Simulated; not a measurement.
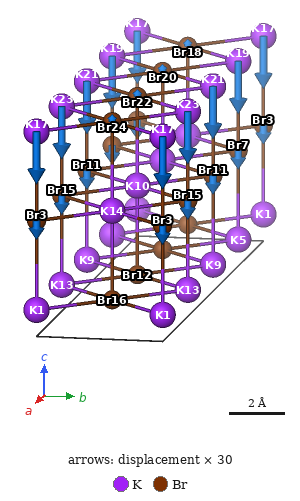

This is a constrained relaxation of a slab of composition KBr (cut from the Fm-3m phase). The starting structure is drawn; blue arrows show the displacements, magnified 30 times.

A ball-and-stick model of the cell of the calculation, outlined in the plane, without the vacuum, seen slightly off an axis.

Case: flat (0 0 1) slab. 8 atoms are held fixed.

All numbers below come from an electronic-structure code, DFT PBE, scalar-relativistic, plane waves, PAW. (plane-wave cutoff 420 eV; k-point mesh 2 × 6 × 1; occupations gaussian; smearing width 0.05 eV; no spin polarisation; dipole correction; atoms relaxed in a fixed cell; force threshold 0.02 eV/Å; at most 45 steps)

**What happened in the run?**

The largest moves, 0.067 Å, are those of K atoms. Largest moves by element: K 0.067 Å, Br 0.024 Å. The cell stays as it was. Some distances before and after: Br–K 3.350 → 3.308 Å, Br–K 3.350 → 3.362 Å. Bond angles that change, for instance: Br–K–Br 180.0° → 177.4°, K–Br–K 180.0° → 177.4°. The energy falls by 12.0 meV per cell of the calculation in 2 geometry steps. Largest force component left free by the constraints: 0.081 eV/Å at the start, 0.0037 eV/Å at the end. The run took 3.9 min on 4 threads of Arm Neoverse V1, with other jobs on the host, peak memory 4.7 GiB.
